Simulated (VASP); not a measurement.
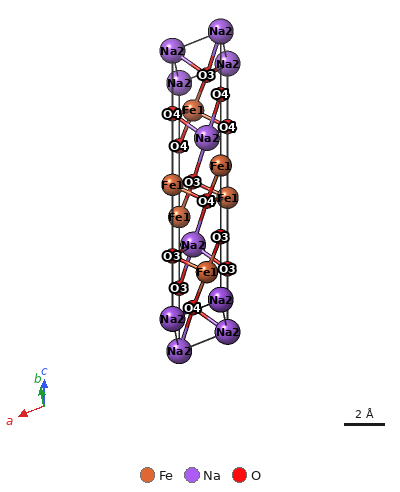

**Figure 1.** The starting structure (ball-and-stick view of the cell 3 times as large as that of the calculation, set on its symmetry axes, seen at an oblique angle; atoms are numbered from 1 in the order of the input). Near neighbours in the crystal (not all of them lie inside the picture): Fe has 6 O at 2.06 Å; Na has 6 O at 2.35 Å; O has 3 Fe at 2.06 Å and 3 Na at 2.35 Å.

# Geometry relaxation of NaFeO2 (part 1 of 4)

The run: geometry relaxation of NaFeO2 (R-3m, 4 atoms in the cell). Method and program: Kohn-Sham DFT of a periodic cell, LDA, VASP PAW LDA potentials, recommended, spin-polarised (VASP 6.6.1).

The structure derives from a Materials Project entry. Some settings of this run were made unusual or wrong on purpose.

INCAR:
```
PREC = Normal ; ENCUT = 250
EDIFF = 1E-6 ; ISMEAR = -1
SIGMA = 0.05 ; LREAL = False
LASPH = True ; NELM = 82
ALGO = Normal ; ISIF = 3
LWAVE = False ; LCHARG = False
ISPIN = 2 ; MAGMOM = 3 0 0 0
LORBIT = 11 ; LMAXMIX = 4
GGA = CA ; IBRION = 2
NSW = 30 ; EDIFFG = -0.01
PSTRESS = 0
```

KPOINTS:
```
regular mesh
0
Gamma
  7 7 7
```

POSCAR:
```
NaFeO2
1.0
    1.5090029946      0.8712232851      5.3370547170
   -1.5090029946      0.8712232851      5.3370547170
    0.0000000000     -1.7424465703      5.3370547170
Fe Na O
1 1 2
Direct
    0.5000000000      0.5000000000      0.5000000000
    0.0000000000      0.0000000000      0.0000000000
    0.2348611600      0.2348611600      0.2348611600
    0.7651388400      0.7651388400      0.7651388400
```

Command:
```bash
cat potpaw_LDA.64/Fe/POTCAR potpaw_LDA.64/Na_pv/POTCAR potpaw_LDA.64/O/POTCAR > POTCAR
mpirun -np 1 vasp_std > vasp.out
```

OSZICAR:
```
N       E                     dE             d eps       ncg     rms          rms(c)
DAV:   1     0.162939859337E+03    0.16294E+03   -0.93666E+03  3616   0.101E+03
DAV:   2    -0.187526764586E+02   -0.18169E+03   -0.17380E+03  3534   0.312E+02
DAV:   3    -0.332442445606E+02   -0.14492E+02   -0.14247E+02  3764   0.940E+01
DAV:   4    -0.335498957839E+02   -0.30565E+00   -0.30447E+00  3673   0.148E+01
DAV:   5    -0.335552121803E+02   -0.53164E-02   -0.53149E-02  3715   0.185E+00    0.213E+01
DAV:   6    -0.337629794799E+02   -0.20777E+00   -0.90511E+01  4472   0.825E+01    0.354E+01
DAV:   7    -0.285929162097E+02    0.51701E+01   -0.65121E+01  4255   0.931E+01    0.985E+00
DAV:   8    -0.279442084631E+02    0.64871E+00   -0.43445E+00  4493   0.222E+01    0.240E+00
DAV:   9    -0.279659299176E+02   -0.21721E-01   -0.19528E-01  4128   0.337E+00    0.155E+00
DAV:  10    -0.279479545030E+02    0.17975E-01   -0.64588E-02  4177   0.350E+00    0.434E-01
DAV:  11    -0.279475889191E+02    0.36558E-03   -0.10573E-02  4591   0.769E-01    0.451E-01
DAV:  12    -0.279479588998E+02   -0.36998E-03   -0.49774E-04  3790   0.222E-01    0.419E-01
DAV:  13    -0.279485634212E+02   -0.60452E-03   -0.15072E-03  4237   0.466E-01    0.494E-01
DAV:  14    -0.279482819528E+02    0.28147E-03   -0.40552E-04  4276   0.241E-01    0.556E-01
DAV:  15    -0.279485430674E+02   -0.26111E-03   -0.16969E-04  4297   0.176E-01    0.533E-01
DAV:  16    -0.279481485895E+02    0.39448E-03   -0.19525E-04  4039   0.196E-01    0.557E-01
DAV:  17    -0.279510369466E+02   -0.28884E-02   -0.34029E-02  4177   0.250E+00    0.534E-01
DAV:  18    -0.279549700333E+02   -0.39331E-02   -0.21556E-02  4409   0.195E+00    0.919E-01
DAV:  19    -0.279533081184E+02    0.16619E-02   -0.61278E-03  4119   0.119E+00    0.703E-01
DAV:  20    -0.279518437299E+02    0.14644E-02   -0.62204E-03  4308   0.105E+00    0.673E-01
DAV:  21    -0.279506532027E+02    0.11905E-02   -0.53767E-03  4423   0.964E-01    0.685E-01
DAV:  22    -0.279512872022E+02   -0.63400E-03   -0.54393E-04  3870   0.247E-01    0.691E-01
DAV:  23    -0.279511957629E+02    0.91439E-04   -0.19732E-05  3948   0.560E-02    0.680E-01
DAV:  24    -0.279505729338E+02    0.62283E-03   -0.11600E-03  4319   0.466E-01    0.688E-01
DAV:  25    -0.279505185784E+02    0.54355E-04   -0.16862E-04  4093   0.117E-01    0.693E-01
DAV:  26    -0.279519656693E+02   -0.14471E-02   -0.70695E-03  4233   0.115E+00    0.753E-01
DAV:  27    -0.279453858835E+02    0.65798E-02   -0.92352E-02  4267   0.450E+00    0.101E+00
DAV:  28    -0.279544018670E+02   -0.90160E-02   -0.16730E-02  4226   0.125E+00    0.144E+00
DAV:  29    -0.279553922434E+02   -0.99038E-03   -0.96118E-04  3531   0.196E-01    0.148E+00
DAV:  30    -0.279442286728E+02    0.11164E-01   -0.54369E-02  4151   0.254E+00    0.735E-01
DAV:  31    -0.279515622837E+02   -0.73336E-02   -0.31243E-02  4083   0.233E+00    0.117E+00
DAV:  32    -0.279459559566E+02    0.56063E-02   -0.12979E-02  4078   0.126E+00    0.508E-01
DAV:  33    -0.279472628382E+02   -0.13069E-02   -0.14026E-03  4077   0.482E-01    0.539E-01
DAV:  34    -0.279460695069E+02    0.11933E-02   -0.10753E-02  4175   0.115E+00    0.418E-01
DAV:  35    -0.279484513100E+02   -0.23818E-02   -0.12170E-02  4425   0.125E+00    0.476E-01
DAV:  36    -0.279501089403E+02   -0.16576E-02   -0.63753E-03  4581   0.960E-01    0.372E-01
DAV:  37    -0.279503468616E+02   -0.23792E-03   -0.40181E-04  3458   0.132E-01    0.355E-01
DAV:  38    -0.279502758144E+02    0.71047E-04   -0.82164E-06  3517   0.354E-02    0.349E-01
DAV:  39    -0.279495263945E+02    0.74942E-03   -0.92296E-04  4221   0.403E-01    0.340E-01
DAV:  40    -0.279496618552E+02   -0.13546E-03   -0.98915E-05  3878   0.118E-01    0.308E-01
DAV:  41    -0.279503969169E+02   -0.73506E-03   -0.18121E-03  4254   0.584E-01    0.243E-01
DAV:  42    -0.279507123679E+02   -0.31545E-03   -0.48018E-04  4342   0.260E-01    0.218E-01
DAV:  43    -0.279509619530E+02   -0.24959E-03   -0.21486E-04  4528   0.201E-01    0.211E-01
DAV:  44    -0.279511107016E+02   -0.14875E-03   -0.75525E-05  4584   0.114E-01    0.211E-01
DAV:  45    -0.279511685388E+02   -0.57837E-04   -0.10623E-05  3544   0.404E-02    0.217E-01
DAV:  46    -0.279512881615E+02   -0.11962E-03   -0.36296E-05  4280   0.869E-02    0.224E-01
DAV:  47    -0.279514017197E+02   -0.11356E-03   -0.41422E-05  4402   0.858E-02    0.226E-01
DAV:  48    -0.279514013383E+02    0.38141E-06   -0.35051E-06  2514   0.115E-02
   1 F= -.27951401E+02 E0= -.27931028E+02  d E =-.279514E+02  mag=     2.7624
       N       E                     dE             d eps       ncg     rms          rms(c)
DAV:   1    -0.135876671018E+03   -0.10793E+03   -0.30505E+03  3886   0.643E+02    0.252E+02
DAV:   2    -0.207193778808E+02    0.11516E+03   -0.36148E+02  4659   0.270E+02    0.982E+01
DAV:   3     0.110556164966E+02    0.31775E+02   -0.91506E+01  4932   0.297E+02    0.815E+01
DAV:   4     0.169560894407E+02    0.59005E+01   -0.11921E+01  4940   0.646E+01    0.175E+01
DAV:   5     0.182587006627E+02    0.13026E+01   -0.21764E+00  4885   0.434E+01    0.829E+00
DAV:   6     0.183785619971E+02    0.11986E+00   -0.35049E-01  3887   0.770E+00    0.359E+00
DAV:   7     0.184823641334E+02    0.10380E+00   -0.10281E-01  3896   0.498E+00    0.126E+00
DAV:   8     0.184825470279E+02    0.18289E-03   -0.73404E-03  4832   0.167E+00    0.549E-01
DAV:   9     0.184829058259E+02    0.35880E-03   -0.55386E-04  4554   0.648E-01    0.249E-01
DAV:  10     0.184830656178E+02    0.15979E-03   -0.25813E-04  3779   0.633E-01    0.581E-02
DAV:  11     0.184830616473E+02   -0.39705E-05   -0.39788E-05  3663   0.653E-02    0.295E-02
DAV:  12     0.184830616247E+02   -0.22637E-07   -0.15178E-06  2341   0.324E-02
   2 F= 0.18483062E+02 E0= 0.18493549E+02  d E =0.464345E+02  mag=     0.0062
       N       E                     dE             d eps       ncg     rms          rms(c)
DAV:   1    -0.995670305637E+02   -0.11805E+03   -0.28614E+03  3572   0.963E+02    0.135E+02
DAV:   2    -0.626821764994E+02    0.36885E+02   -0.39903E+02  4258   0.347E+02    0.115E+02
DAV:   3    -0.409854349663E+02    0.21697E+02   -0.10762E+02  4370   0.105E+02    0.714E+01
DAV:   4    -0.365012508825E+02    0.44842E+01   -0.84510E+01  4951   0.168E+02    0.151E+01
DAV:   5    -0.322789933133E+02    0.42223E+01   -0.21626E+01  4310   0.585E+01    0.133E+01
DAV:   6    -0.320967284887E+02    0.18226E+00   -0.89015E-01  5105   0.865E+00    0.230E+00
DAV:   7    -0.320795320304E+02    0.17196E-01   -0.20665E-01  4300   0.695E+00    0.284E+00
DAV:   8    -0.320716896576E+02    0.78424E-02   -0.94020E-03  4039   0.696E-01    0.196E+00
DAV:   9    -0.320633721938E+02    0.83175E-02   -0.65497E-03  4078   0.146E+00    0.534E-01
DAV:  10    -0.320629320104E+02    0.44018E-03   -0.25972E-03  4746   0.710E-01    0.140E-01
DAV:  11    -0.320628730615E+02    0.58949E-04   -0.23035E-04  4579   0.235E-01    0.121E-01
DAV:  12    -0.320628566868E+02    0.16375E-04   -0.58920E-05  4035   0.113E-01    0.353E-02
DAV:  13    -0.320628528967E+02    0.37901E-05   -0.38625E-05  4054   0.916E-02    0.231E-02
DAV:  14    -0.320628517759E+02    0.11208E-05   -0.43428E-06  2419   0.327E-02    0.181E-02
DAV:  15    -0.320628513402E+02    0.43566E-06   -0.47265E-07  1738   0.847E-03
   3 F= -.32062851E+02 E0= -.32027747E+02  d E =-.411145E+01  mag=     0.0001
       N       E                     dE             d eps       ncg     rms          rms(c)
DAV:   1    -0.325149540190E+02   -0.45210E+00   -0.54890E+00  3704   0.342E+01    0.391E+00
DAV:   2    -0.323513473116E+02    0.16361E+00   -0.57424E-01  4298   0.111E+01    0.178E+00
DAV:   3    -0.323364111422E+02    0.14936E-01   -0.33593E-01  4714   0.867E+00    0.164E+00
DAV:   4    -0.323084661586E+02    0.27945E-01   -0.95923E-02  4342   0.496E+00    0.426E-01
DAV:   5    -0.323071997091E+02    0.12664E-02   -0.73720E-03  4520   0.995E-01    0.784E-01
DAV:   6    -0.323065367331E+02    0.66298E-03   -0.37714E-04  3930   0.206E-01    0.439E-01
DAV:   7    -0.323058943096E+02    0.64242E-03   -0.75902E-04  4498   0.301E-01    0.467E-02
DAV:   8    -0.323058908676E+02    0.34420E-05   -0.12777E-04  5053   0.145E-01    0.205E-02
DAV:   9    -0.323058893694E+02    0.14982E-05   -0.50371E-06  3332   0.279E-02    0.130E-02
DAV:  10    -0.323058883848E+02    0.98458E-06   -0.47625E-06  3299   0.262E-02
   4 F= -.32305888E+02 E0= -.32271880E+02  d E =-.435449E+01  mag=     0.0000
       N       E                     dE             d eps       ncg     rms          rms(c)
DAV:   1    -0.326994036313E+02   -0.39351E+00   -0.77486E+00  3714   0.414E+01    0.491E+00
DAV:   2    -0.324660327540E+02    0.23337E+00   -0.73751E-01  4338   0.128E+01    0.211E+00
DAV:   3    -0.324450731962E+02    0.20960E-01   -0.41310E-01  4650   0.999E+00    0.194E+00
DAV:   4    -0.324089218667E+02    0.36151E-01   -0.12127E-01  4342   0.583E+00    0.488E-01
DAV:   5    -0.324058809977E+02    0.30409E-02   -0.10402E-02  4499   0.122E+00    0.156E-01
DAV:   6    -0.324056906082E+02    0.19039E-03   -0.92542E-04  4515   0.401E-01    0.262E-01
DAV:   7    -0.324055755746E+02    0.11503E-03   -0.59879E-05  4578   0.990E-02    0.548E-02
DAV:   8    -0.324055348246E+02    0.40750E-04   -0.15052E-04  5005   0.166E-01    0.235E-02
DAV:   9    -0.324055303104E+02    0.45142E-05   -0.16145E-05  4402   0.526E-02    0.132E-02
DAV:  10    -0.324055297248E+02    0.58560E-06   -0.18856E-06  2422   0.197E-02
   5 F= -.32405530E+02 E0= -.32372868E+02  d E =-.445413E+01  mag=    -0.0000
       N       E                     dE             d eps       ncg     rms          rms(c)
DAV:   1    -0.324102846558E+02   -0.47543E-02   -0.16368E-01  3720   0.620E+00    0.709E-01
DAV:   2    -0.324054976452E+02    0.47870E-02   -0.14794E-02  4300   0.186E+00    0.316E-01
DAV:   3    -0.324050649348E+02    0.43271E-03   -0.84738E-03  4612   0.139E+00    0.287E-01
DAV:   4    -0.324043070251E+02    0.75791E-03   -0.26388E-03  4342   0.873E-01    0.758E-02
DAV:   5    -0.324042878474E+02    0.19178E-04   -0.20352E-04  4066   0.166E-01    0.155E-01
DAV:   6    -0.324042488971E+02    0.38950E-04   -0.20954E-05  4534   0.574E-02    0.338E-02
DAV:   7    -0.324042395026E+02    0.93945E-05   -0.27045E-05  4702   0.521E-02    0.516E-03
DAV:   8    -0.324042393531E+02    0.14957E-06   -0.13924E-06  1938   0.170E-02
   6 F= -.32404239E+02 E0= -.32371382E+02  d E =-.445284E+01  mag=     0.0000
       N       E                     dE             d eps       ncg     rms          rms(c)
DAV:   1    -0.324225766902E+02   -0.18337E-01   -0.21251E+00  3344   0.120E+01    0.944E-01
DAV:   2    -0.324178486832E+02    0.47280E-02   -0.11431E-01  3764   0.506E+00    0.826E-01
DAV:   3    -0.324136657824E+02    0.41829E-02   -0.29765E-02  4318   0.283E+00    0.370E-01
DAV:   4    -0.324121994005E+02    0.14664E-02   -0.50802E-03  4408   0.995E-01    0.175E-01
DAV:   5    -0.324121105187E+02    0.88882E-04   -0.54515E-04  3889   0.264E-01    0.198E-01
DAV:   6    -0.324121616864E+02   -0.51168E-04   -0.26413E-05  3686   0.486E-02    0.259E-01
DAV:   7    -0.324120306859E+02    0.13100E-03   -0.46211E-05  4194   0.913E-02    0.311E-02
DAV:   8    -0.324120324601E+02   -0.17742E-05   -0.63546E-06  3641   0.296E-02    0.146E-02
DAV:   9    -0.324120324468E+02    0.13264E-07   -0.12493E-06  1770   0.124E-02
   7 F= -.32412032E+02 E0= -.32379062E+02  d E =-.779309E-02  mag=     0.0000
       N       E                     dE             d eps       ncg     rms          rms(c)
DAV:   1    -0.324121209561E+02   -0.88496E-04   -0.10367E-02  3344   0.841E-01    0.656E-02
DAV:   2    -0.324120982158E+02    0.22740E-04   -0.54603E-04  3792   0.355E-01    0.570E-02
DAV:   3    -0.324120783765E+02    0.19839E-04   -0.14098E-04  4328   0.194E-01    0.257E-02
DAV:   4    -0.324120716056E+02    0.67709E-05   -0.24744E-05  4421   0.698E-02    0.175E-02
DAV:   5    -0.324120767039E+02   -0.50983E-05   -0.28040E-06  2767   0.205E-02    0.581E-02
DAV:   6    -0.324120704247E+02    0.62791E-05   -0.18353E-06  2191   0.212E-02    0.622E-03
DAV:   7    -0.324120705304E+02   -0.10572E-06   -0.19673E-07  1672   0.566E-03
   8 F= -.32412071E+02 E0= -.32379093E+02  d E =-.783118E-02  mag=     0.0000
       N       E                     dE             d eps       ncg     rms          rms(c)
DAV:   1    -0.324597288424E+02   -0.47658E-01   -0.14285E+00  3738   0.181E+01    0.209E+00
DAV:   2    -0.324184705519E+02    0.41258E-01   -0.13879E-01  4320   0.576E+00    0.925E-01
DAV:   3    -0.324142230277E+02    0.42475E-02   -0.78699E-02  4644   0.438E+00    0.848E-01
DAV:   4    -0.324075804183E+02    0.66426E-02   -0.22289E-02  4348   0.255E+00    0.210E-01
DAV:   5    -0.324070696181E+02    0.51080E-03   -0.18000E-03  4579   0.518E-01    0.143E-01
DAV:   6    -0.324070757688E+02   -0.61507E-05   -0.67221E-05  3650   0.791E-02    0.141E-01
DAV:   7    -0.324070315973E+02    0.44172E-04   -0.40003E-05  3812   0.510E-02    0.119E-01
DAV:   8    -0.324069969610E+02    0.34636E-04   -0.85781E-05  4405   0.846E-02    0.504E-02
DAV:   9    -0.324070018410E+02   -0.48801E-05   -0.34854E-05  5305   0.835E-02    0.558E-02
DAV:  10    -0.324069948323E+02    0.70087E-05   -0.36799E-06  3243   0.219E-02    0.446E-02
DAV:  11    -0.324069881085E+02    0.67238E-05   -0.75164E-06  3596   0.235E-02    0.276E-02
DAV:  12    -0.324069862246E+02    0.18839E-05   -0.14069E-06  1681   0.117E-02    0.190E-02
DAV:  13    -0.324069856090E+02    0.61563E-06   -0.63540E-07  1672   0.694E-03
   9 F= -.32406986E+02 E0= -.32374613E+02  d E =0.508492E-02  mag=    -0.0001
       N       E                     dE             d eps       ncg     rms          rms(c)
DAV:   1    -0.324355516755E+02   -0.28565E-01   -0.56974E-01  3732   0.116E+01    0.131E+00
DAV:   2    -0.324192189145E+02    0.16333E-01   -0.55131E-02  4316   0.367E+00    0.595E-01
DAV:   3    -0.324175481028E+02    0.16708E-02   -0.31907E-02  4604   0.272E+00    0.545E-01
DAV:   4    -0.324148540363E+02    0.26941E-02   -0.93582E-03  4354   0.165E+00    0.157E-01
DAV:   5    -0.324150650070E+02   -0.21097E-03   -0.67323E-04  4128   0.317E-01    0.487E-01
DAV:   6    -0.324146335619E+02    0.43145E-03   -0.16807E-04  4655   0.181E-01    0.610E-02
DAV:   7    -0.324146111877E+02    0.22374E-04   -0.80186E-05  4786   0.879E-02    0.138E-02
DAV:   8    -0.324146111409E+02    0.46742E-07   -0.54910E-06  3684   0.305E-02
  10 F= -.32414611E+02 E0= -.32381860E+02  d E =-.254061E-02  mag=     0.0000
       N       E                     dE             d eps       ncg     rms          rms(c)
DAV:   1    -0.324146123852E+02   -0.11975E-05   -0.75053E-05  3680   0.131E-01    0.183E-02
DAV:   2    -0.324146091571E+02    0.32280E-05   -0.71567E-06  3666   0.331E-02    0.814E-03
DAV:   3    -0.324146088702E+02    0.28697E-06   -0.17889E-06  1749   0.185E-02
  11 F= -.32414609E+02 E0= -.32381851E+02  d E =-.253834E-02  mag=     0.0007
       N       E                     dE             d eps       ncg     rms          rms(c)
DAV:   1    -0.324147145239E+02   -0.10537E-03   -0.42886E-03  3566   0.611E-01    0.650E-02
DAV:   2    -0.324146862217E+02    0.28302E-04   -0.17624E-04  4961   0.179E-01    0.661E-02
DAV:   3    -0.324147254736E+02   -0.39252E-04   -0.52703E-05  4391   0.111E-01    0.173E-01
DAV:   4    -0.324146838833E+02    0.41590E-04   -0.11741E-05  3545   0.416E-02    0.794E-02
DAV:   5    -0.324146656643E+02    0.18219E-04   -0.29531E-05  4450   0.791E-02    0.130E-02
DAV:   6    -0.324146647238E+02    0.94042E-06   -0.27971E-06  2372   0.234E-02
  12 F= -.32414665E+02 E0= -.32381922E+02  d E =-.558537E-04  mag=    -0.0000
       N       E                     dE             d eps       ncg     rms          rms(c)
DAV:   1    -0.324147720831E+02   -0.10642E-03   -0.72642E-03  3566   0.797E-01    0.825E-02
DAV:   2    -0.324147147971E+02    0.57286E-04   -0.29005E-04  4988   0.229E-01    0.452E-02
DAV:   3    -0.324147025063E+02    0.12291E-04   -0.11369E-04  4522   0.175E-01    0.321E-02
DAV:   4    -0.324146910148E+02    0.11491E-04   -0.40123E-05  4404   0.975E-02    0.215E-02
DAV:   5    -0.324146983824E+02   -0.73676E-05   -0.37857E-06  2796   0.248E-02    0.712E-02
DAV:   6    -0.324146885985E+02    0.97839E-05   -0.32107E-06  2563   0.276E-02    0.468E-03
DAV:   7    -0.324146888703E+02   -0.27187E-06   -0.26452E-07  1672   0.632E-03
  13 F= -.32414689E+02 E0= -.32381963E+02  d E =-.800002E-04  mag=    -0.0000
       N       E                     dE             d eps       ncg     rms          rms(c)
DAV:   1    -0.324147540213E+02   -0.65423E-04   -0.40127E-03  3482   0.712E-01    0.564E-02
DAV:   2    -0.324147116862E+02    0.42335E-04   -0.23080E-04  4143   0.226E-01    0.304E-02
DAV:   3    -0.324147042666E+02    0.74195E-05   -0.93215E-05  4425   0.150E-01    0.227E-02
DAV:   4    -0.324146994029E+02    0.48637E-05   -0.21885E-05  4298   0.774E-02    0.260E-02
DAV:   5    -0.324146990636E+02    0.33936E-06   -0.42777E-07  1792   0.546E-03
  14 F= -.32414699E+02 E0= -.32381973E+02  d E =-.101932E-04  mag=    -0.0001
```

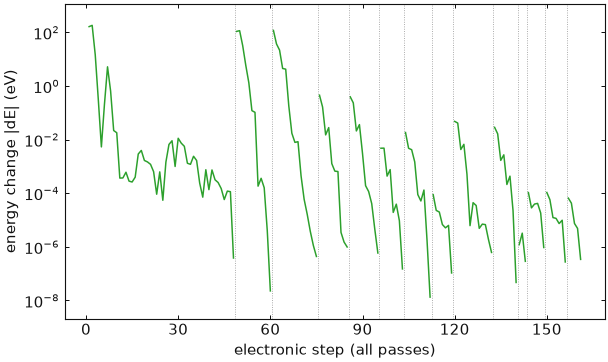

**Figure 2.** Convergence of the self-consistent field: energy change |dE| against the electronic step. Each stretch between dotted lines is the SCF of one geometry step of a relaxation. The 14 ionic steps take 3 to 48 electronic steps each. The density is held fixed in the first few steps, and dE rises again when its update begins.

The LDA cell relaxation behind this (4 atoms in its input) took 2.1 min of wall time on one MPI rank of Intel Xeon 6975P-C (Granite Rapids). The host was shared with other jobs, which can slow a run.
